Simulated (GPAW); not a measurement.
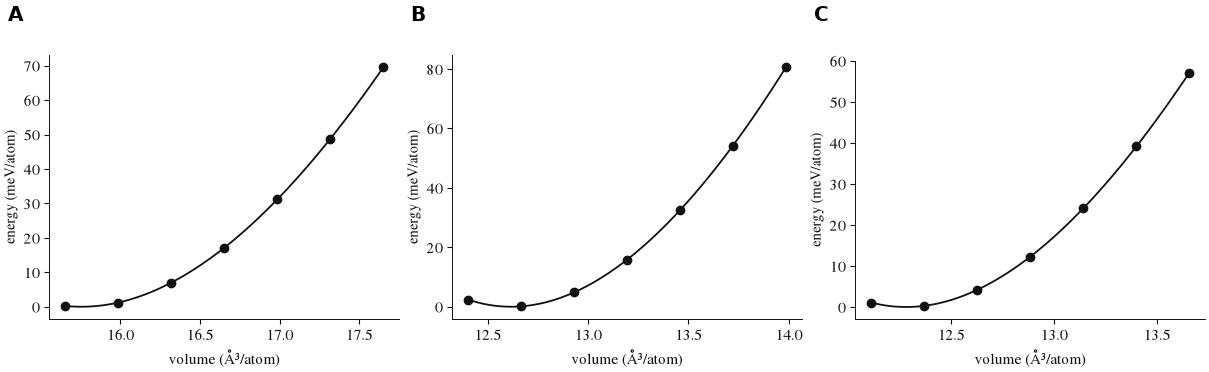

Each panel shows the energy against volume for one of these solids: Cu₂O, Pn-3m (No. 224); Ti₂C, R-3m (No. 166); TiAl, P-6m2 (No. 187).

Calculation (GPAW 26.7.0): PAW DFT in plane waves, on a grid or in atomic orbitals, no spin polarisation; energies at scaled volumes of the given cell, shape and fractions fixed, counted from the fit's minimum, third-order Birch-Murnaghan fit. Level: LDA.

Question: Which panel belongs to which solid?

Answer: A is TiAl (energy from 0.24 meV/atom to 69.55 meV/atom, V0 15.76 Å³/atom, B0 118 GPa); B is Ti₂C (energy from 0.13 meV/atom to 80.61 meV/atom, V0 12.62 Å³/atom, B0 207 GPa); C is Cu₂O (energy from 0.28 meV/atom to 57.15 meV/atom, V0 12.28 Å³/atom, B0 145 GPa).

For Ti₂C, limits of the calculation: the atomic fractions, and in a volume scan the shape, are frozen while scaling, which makes layered, chain and framework solids too stiff.

For TiAl, limits of the calculation: the atomic fractions, and in a volume scan the shape, are frozen while scaling, which makes layered, chain and framework solids too stiff.

Time and hardware: 3 timed runs behind this (LDA equation of state; inputs of 2 to 6 atoms) needed 1.7 to 11 min of wall time each, on one thread of various Arm Neoverse and Intel Xeon processors. The hosts were shared, so the times are rough.
